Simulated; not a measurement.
The coordinates of a crystal:

Space group P-3m1 (No. 164). a = 3.032 Å, b = 3.032 Å, c = 7.524 Å, α = 90.00°, β = 90.00°, γ = 120.00°
```json
{"atom": "Ta", "site": "1b", "symmetry": "-3m.", "x": "0.0000", "y": "0.0000", "z": "0.5000"}
{"atom": "Ta", "site": "2d", "symmetry": "3m.", "x": "0.3333", "y": "0.6667", "z": "0.1739"}
{"atom": "N", "site": "1a", "symmetry": "-3m.", "x": "0.0000", "y": "0.0000", "z": "0.0000"}
```

> Work out the structure from the coordinates.

The stoichiometry is Ta$_{3}$N. The lattice is primitive hexagonal and the space group P-3m1 (No. 164). The cell comprises 1 formula unit: 3 Ta, 1 N. Taking every contact within bonding distance, one finds Ta 12 and N 6. Some metal-metal contacts may not be counted.

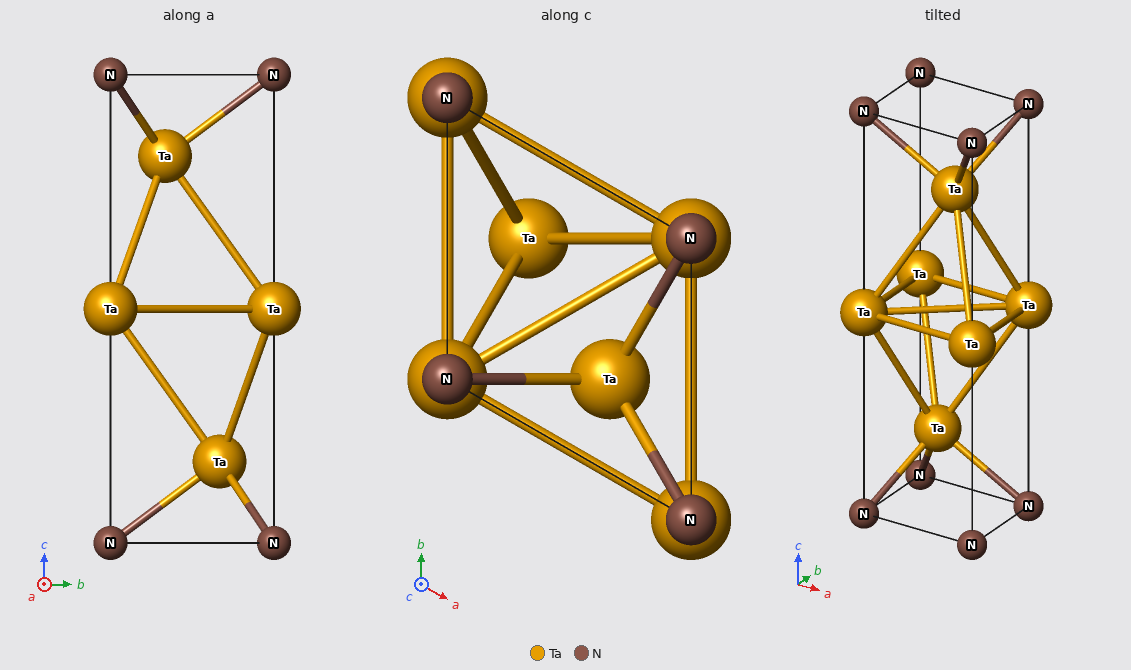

View along the a axis, along the c axis and slightly off an axis, drawn as a ball-and-stick model. The lines enclose the conventional unit cell; boundary atoms appear with their images.

Provenance: a structure listed in the Materials Project. Earlier steps of the study may have refined or changed the cell and positions. It went into a calculation with the program.

Timing: the PBE single point behind this (4 atoms in its input) needed 1.1 s of wall time on one thread of Intel Xeon 6975P-C (Granite Rapids), with a peak memory of 0.39 GiB. The command was `dft run input.yaml --threads 1 --pin off --max-ram 2560MiB --backend cpu --events-out ev --progress --plain --runs-dir out`. The host was shared, and the program was a development build.
